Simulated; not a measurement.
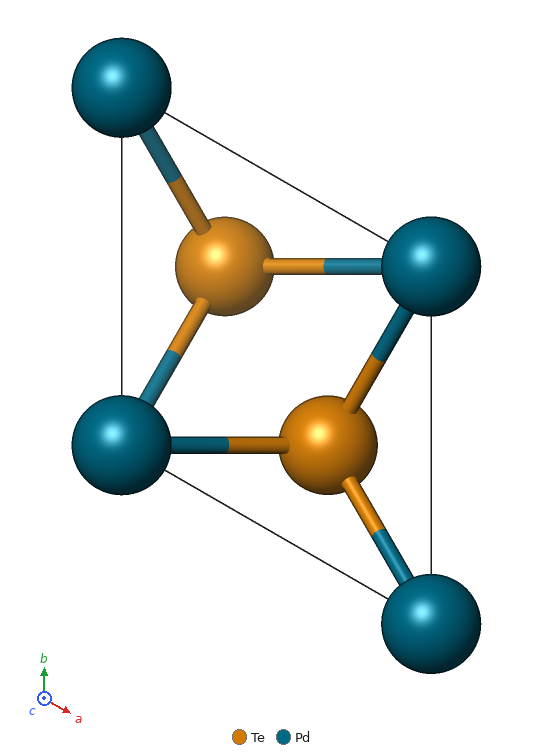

This ball-and-stick model is shown along the c axis. The box is the conventional unit cell; atoms on or close to its faces, edges and corners are drawn wherever they repeat.

The box has a = 4.15 Å, b = 4.15 Å, c = 5.56 Å, α = 90.00°, β = 90.00°, γ = 120.00°.

The composition is TePd.

Which atoms are bonded to Te?

Answer. Six Pd at about 2.8 Å.

What kind of network do the bonds form?

Answer. The bonds build a three-dimensional framework.

The model was built from a structure as deposited in the Crystallography Open Database. The cell was then strained or its atoms displaced on purpose. The program was used for an electronic-structure calculation on it.

Run time: the run behind this (4 atoms in its input) took 12 s on one thread of Arm Neoverse V2, with a peak memory of 0.49 GiB. The host was shared with other jobs. The program was a development build.
